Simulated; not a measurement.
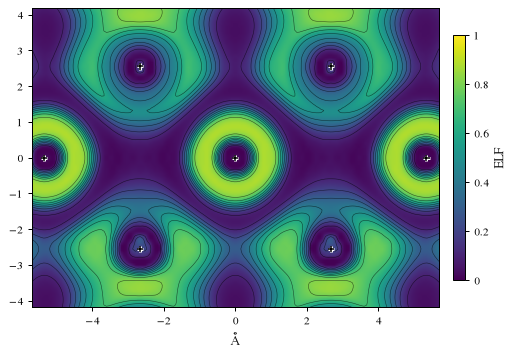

The electron localisation function on a plane through atoms (crosses mark nuclei in the plane).

Method: DFT r2SCAN, scalar-relativistic, plane waves, PAW.

Candidates:
A. BaAlGe, a = 4.42 Å, b = 4.42 Å, c = 5.34 Å, α = 90.00°, β = 90.00°, γ = 120.00°. Space group P-6m2; a structure from a database of computed crystals, not necessarily the ambient phase; changed on purpose from its base cell (volume × 1.06, shape and atoms relaxed); computed pressure about −2 GPa in this cell; computed without spin polarisation.
B. ZrGeSe, a = 3.73 Å, b = 3.73 Å, c = 8.39 Å, α = 90.00°, β = 90.00°, γ = 90.00°. Space group P4/nmm.

Which candidate gave the map?

Candidate A: BaAlGe on the (110) plane of the conventional cell, which holds Ba, Al and Ge. Ba–Al (3.70 Å): the ELF peaks at about 0.60 in the valence shell of Al, 1.1 Å from its nucleus, and drops to about 0.05 between the two atoms (no shared electron pair shows on this line). Ba–Ge (3.70 Å): the ELF peaks at about 0.60 in the valence shell of Ge, 1.3 Å from its nucleus, and drops to about 0.05 between the two atoms (no localised pair shows between them).

Wall time of the runs: r2SCAN fixed-volume relaxation (3 atoms), 38 s on one thread of AMD EPYC 9R45 (Zen 5); r2SCAN single point (6 atoms), 73 s on one thread (processor not recorded). The times give a sense of scale, and aren't a controlled comparison. Some hosts were shared, so the times are rough. The program was a development build.
